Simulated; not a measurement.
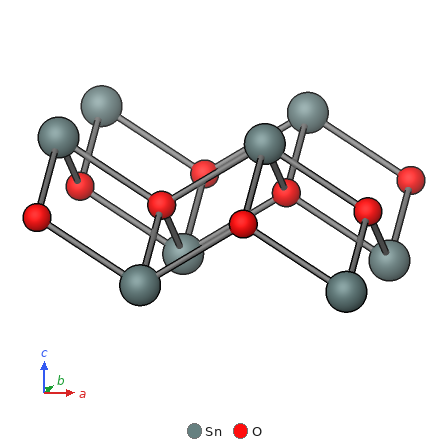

System: SnO (a slab or sheet, periodic in two directions). The picture shows the slab (repeated in the plane, vacuum cut away).

The given structure:
```xyz
4
Lattice="3.8206 0.0000 0.0000 0.0000 3.8206 0.0000 0.0000 0.0000 30.6349" Properties=species:S:1:pos:R:3 pbc="T T T"
Sn    2.8655    0.9552   14.1356
O     0.9552    0.9552   15.3174
O     2.8655    2.8655   15.3174
Sn    0.9552    2.8655   16.4993
```

Method: a free-standing sheet under strain in its plane, atoms relaxed at each strain, energy counts from the given unstrained cell, the sheet is isolated along c, plane waves with PAW datasets, Γ-centred k mesh. Level: PBE with D3(BJ), no spin polarisation.

wave cutoff 420 eV; k mesh 6×6×1; occupations Gaussian; smearing width 0.02 eV; boundary isolated; strain kind along x.

What does the calculation give for the energy change against strain? The strain takes the values −2, 0, 2, 5 %.

The energy rises on both sides of the starting structure, which is therefore the lowest of these points. The energy change is 6.80 meV/cell at strain −2 % and 38.69 meV/cell at 5 %; the lowest computed point is at strain 0 % (0.00 meV/cell), and no other minimum shows among the points.

```
strain (%)  energy change (meV/cell)
        -2                      6.80
         0                      0.00
         2                      6.56
         5                     38.69
```

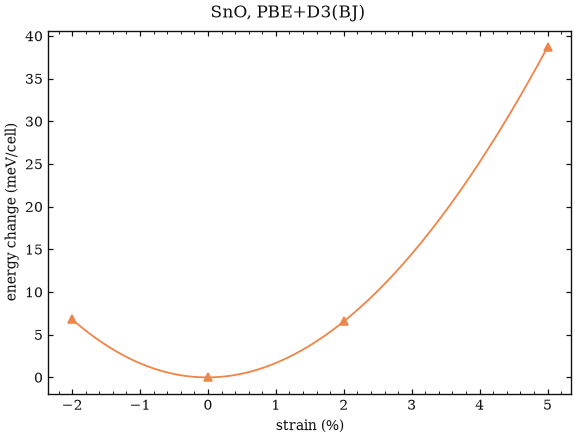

Caveats: structure snapped to symmetry; xc potential rough in thin density.

Wall times with 4 atoms in the input: PBE+D3(BJ) relaxation (3 runs), 18 to 23 s each; PBE+D3(BJ) cell relaxation, 27 s. They ran on 2 threads of Intel Xeon 6975P-C (Granite Rapids). Launch command: `dft run input.yaml --threads 2 --pin off --max-ram 5120MiB --backend cpu --events-out ev --progress --plain --runs-dir out`. The times give a sense of scale, and aren't a controlled comparison. The hosts were shared, so the times are rough. The program was a development build.
